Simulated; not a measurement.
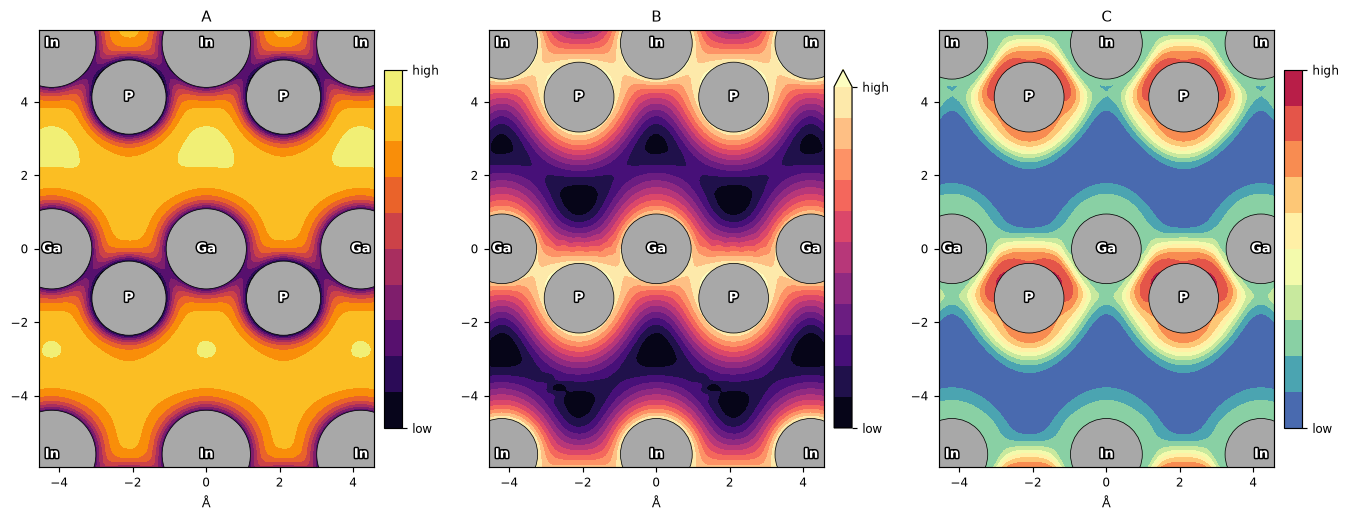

InGaP₂: 3 fields on the (101) plane of the conventional cell, with unlabelled colour scales. Grey discs cover the atomic cores.

Space group Cm; a structure from a database of computed crystals, not necessarily the ambient phase; changed on purpose from its base cell (strain +0.0375 x Voigt [1, -1, 0, 0, 0, 0], atoms carried along); not relaxed (largest force 0.6 eV/Å); computed pressure about −2 GPa in this cell.

Theory: DFT PBEsol, scalar-relativistic, plane waves, PAW.

Q: The panels show electron localisation function, electrostatic potential energy of an electron and valence pseudo-density in some order. Assign them.

A: Panel A: electrostatic potential energy of an electron (low next to the atoms, rising into the space between them). Panel B: valence pseudo-density. Panel C: electron localisation function. From the grid: Ga–P (2.50 Å): the density is about 0.44 e/Å³ at the midpoint; the ELF peaks at about 0.90 in the valence shell of P, 0.9 Å from its nucleus, and is about 0.75 at the midpoint. In–P (2.57 Å): ρ is about 0.44 e/Å³ halfway; the ELF peaks at about 0.90 in the valence shell of P, 0.8 Å from its nucleus, and is about 0.55 at the midpoint.

Time and hardware: the PBEsol single point behind this (4 atoms in its input) took 2.6 min on one thread of Arm Neoverse V1, with a peak memory of 0.98 GiB. Command: `dft run input.yaml --threads 1 --pin off --max-ram 2560MiB --backend cpu --events-out ev --progress --plain --runs-dir out`. The host was shared with other jobs. The program was a development build.
